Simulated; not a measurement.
System: Zr4TiSi8 (slab).

```xyz
13
Lattice="3.6568 0.0000 0.0000 0.0000 3.6743 0.0000 0.0000 0.0000 31.4531" Properties=species:S:1:pos:R:3 pbc="T T T"
Si    0.9142    1.8371    8.4999
Si    2.7426    0.0000    8.5068
Zr    2.7426    1.8371   10.6195
Si    0.9142    0.0000   11.3590
Si    2.7426    0.0000   12.9307
Zr    0.9142    1.8371   13.6701
Si    0.9150    3.6741   15.7932
Si    2.7426    1.8361   15.7983
Zr    2.7437    3.6727   17.9078
Si    0.9152    1.8354   18.6841
Si    2.7432    1.8349   20.2155
Zr    0.9148    3.6720   20.9937
Ti    2.7428    1.8344   22.6714
```

Relaxed with some atoms held in place (force components of up to 0.7 eV/Å remain on those); the SCF solution may not be the lowest one; the program warned that a starting moment wasn't kept; spin-polarised, but the moments vanished.

These are results of an electronic-structure code, DFT PBEsol, scalar-relativistic, plane waves, PAW, not measurements.

Q: What can the converged valence pseudo-density and electron localisation function tell about the bonding?

A: Ti–Si (2.46 Å): the density is about 0.39 e/Å³ at the midpoint; the ELF peaks at about 0.70 in the valence shell of Si, 0.9 Å from its nucleus, and is about 0.40 at the midpoint.
Zr–Si (2.70 Å): the density is about 0.31 e/Å³ at the midpoint; the ELF peaks at about 0.75 in the valence shell of Si, 0.9 Å from its nucleus, and is about 0.35 at the midpoint.

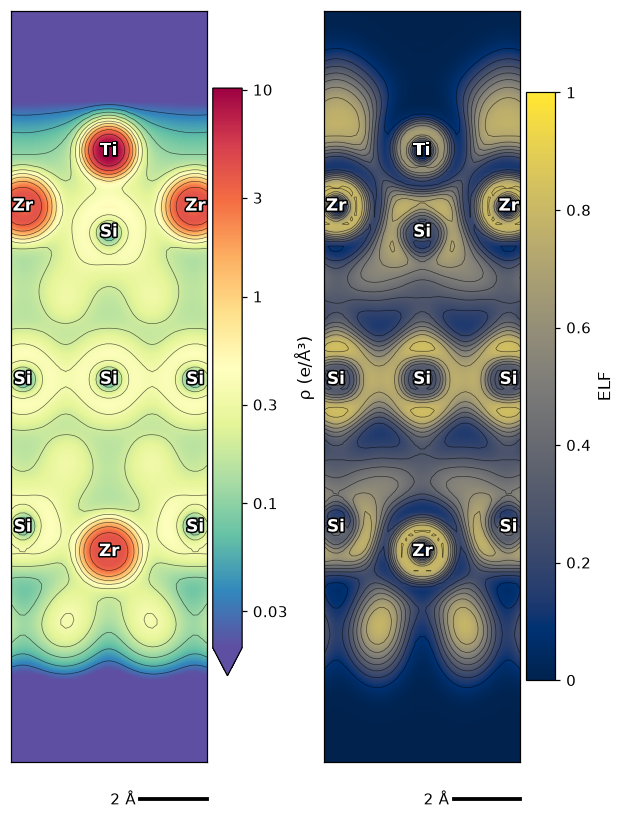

Computed valence pseudo-density and electron localisation function on the (11̄0) plane of the calculation cell, a cut from vacuum to vacuum, in this order. 

Core electrons are frozen (PAW), and the valence fields are smoothed inside the atomic spheres.

The PBEsol relaxation behind this (13 atoms in its input) took 34 min on one thread of Intel Xeon 6975P-C (Granite Rapids), with a peak memory of 1.8 GiB. The command was `dft run input.yaml --threads 1 --pin off --max-ram 2560MiB --backend cpu --events-out ev --progress --plain --runs-dir out`. The host was shared with other jobs. The program was a development build.
